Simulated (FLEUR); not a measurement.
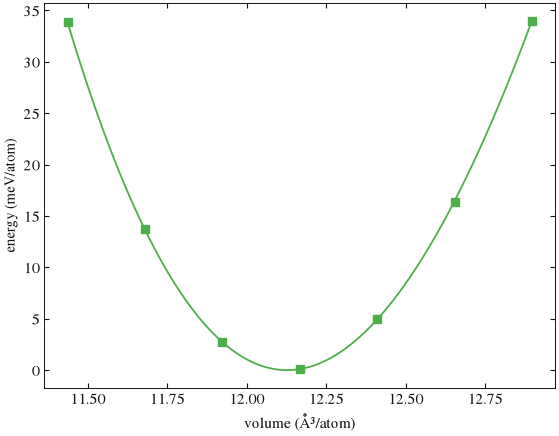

Plotted: energy against volume for ZrN, space group Fm-3m (No. 225).

Structure:
```
Zr N
1.0
     0.00000    2.30000    2.30000
     2.30000    0.00000    2.30000
     2.30000    2.30000    0.00000
Zr N
1 1
Direct
  0.50000 0.50000 0.50000
  0.00000 0.00000 0.00000
```

How it was computed, with FLEUR MaX-R8.1 (later development tree): all-electron LAPW DFT, no spin polarisation; energies at scaled volumes of the given cell, shape and fractions fixed, counted from the fit's minimum, third-order Birch-Murnaghan fit. Level: PBE.

k mesh 10×10×10; occupations Fermi–Dirac; smearing width 0.05 eV; potentials all electron; program settings basis FLAPW, kmax 4.68 1/bohr.

> Give the fitted equation-of-state parameters.

A third-order Birch–Murnaghan fit gives V0 = 12.13 Å³/atom, B0 = 249 GPa and B′ = 4.3.
